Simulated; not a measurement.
```
CELL_PARAMETERS angstrom
4.80571 0.00000 0.00000
-2.40285 4.16186 0.00000
0.00000 0.00000 21.59735
ATOMIC_POSITIONS crystal
Ta 0.50000 0.50000 0.34726
Si 0.15892 0.84108 0.34726
Si 0.84108 0.15892 0.34726
Ta 0.00000 0.50000 0.44909
Si 0.68216 0.84108 0.44909
Si 0.31784 0.15892 0.44909
Ta 0.50000 0.00000 0.55091
Si 0.84108 0.68216 0.55091
Si 0.15892 0.31784 0.55091
Ta 0.50000 0.50000 0.65274
Si 0.15892 0.84108 0.65274
Si 0.84108 0.15892 0.65274
```

Not relaxed (largest force component 1.2 eV/Å).

Theory: DFT PBE, scalar-relativistic, plane waves, PAW.

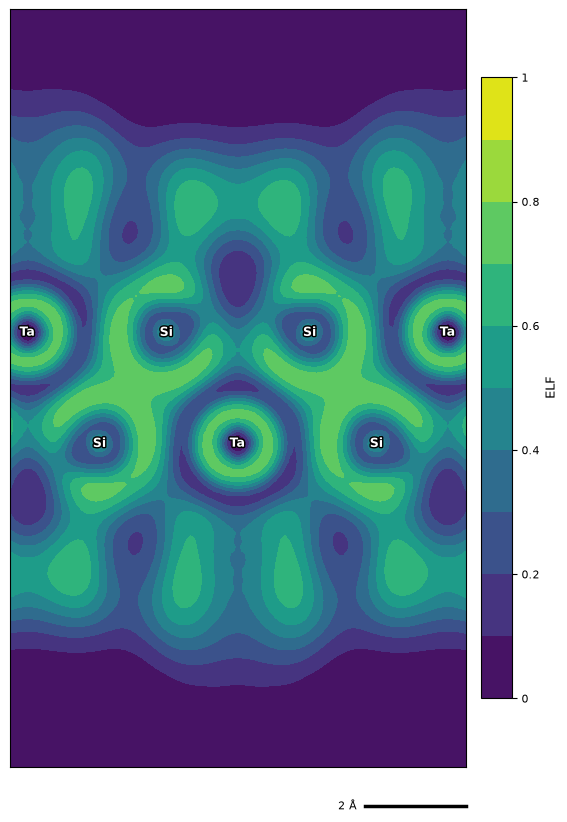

TaSi2 (slab). ELF on the (110) plane of the calculation cell, a cut from vacuum to vacuum.

In a PAW calculation such maps are meaningful between the atoms, not at the nuclei.

> Interpret the plot.

- Atoms in the plane: Ta and Si.
- Si–Si (2.57 Å): the ELF peaks at about 0.75 between the atoms.
- Ta–Si (2.62 Å): the ELF peaks at about 0.75 in the valence shell of Si, 0.9 Å from its nucleus, and is about 0.40 at the midpoint.
- Ta–Si (2.74 Å): the ELF peaks at about 0.75 in the valence shell of Si, 0.9 Å from its nucleus, and is about 0.40 at the midpoint.
- The features right at Ta lie inside the PAW spheres, where the map follows smoothed inner orbitals and isn't to be read closely.

> Does the calculation make it a metal, or give it a gap?

It has no gap at the Fermi level in this calculation.

Time and hardware: the PBE single point behind this (12 atoms in its input) took 4 min (wall time) on one thread of Intel Xeon at 2.5 GHz (Skylake/Cascade Lake), with a peak memory of 1 GiB. The command was `dft run input.yaml --threads 1 --pin off --max-ram 2560MiB --backend cpu --events-out ev --progress --plain --runs-dir out`. The host was shared, so the time is rough. The program was a development build.
